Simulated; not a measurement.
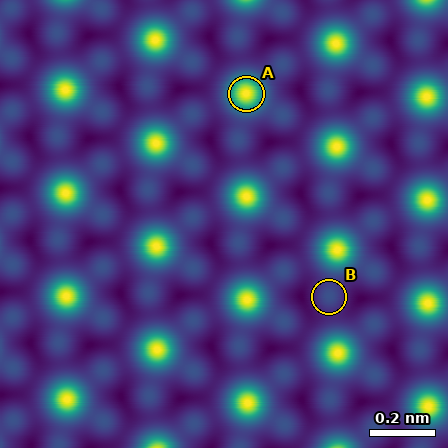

Integrated-DPC-like image of TiPbO$_{3}$ (P4mm, No. 99) along [111]. Simulated as the projected potential of neutral atoms (B = 0.8 Å²) blurred by a 0.50 Å probe, the thin-sample limit of integrated differential phase contrast. The display is stretched by a gamma of 0.65; percentages refer to the linear signal. A slight drift was added. Structure used: the geometry relaxed (final pressure about 4 GPa) with DFT, PAW plane waves, pbe.

```
CELL_PARAMETERS angstrom
3.92721 0.00000 0.00000
0.00000 3.92721 0.00000
0.00000 0.00000 4.06138
ATOMIC_POSITIONS crystal
Pb 0.00000 0.00000 0.99086
Ti 0.50000 0.50000 0.52294
O 0.50000 0.50000 0.08228
O 0.50000 0.00000 0.59016
O 0.00000 0.50000 0.59016
```

### Assign the marked columns.

A: Pb + Ti (1 Pb and 1 Ti per 6.88 Å along the beam; the brightest kind). B: O (1 O per 6.88 Å along the beam; about 10 % of the brightest peak). Brightness is counted from the darkest point of the image.

The run behind this (5 atoms in its input) needed 45 s of wall time on 2 threads of Arm Neoverse V2, with a peak memory of 0.45 GiB. The host was shared with other jobs. The program was a development build.
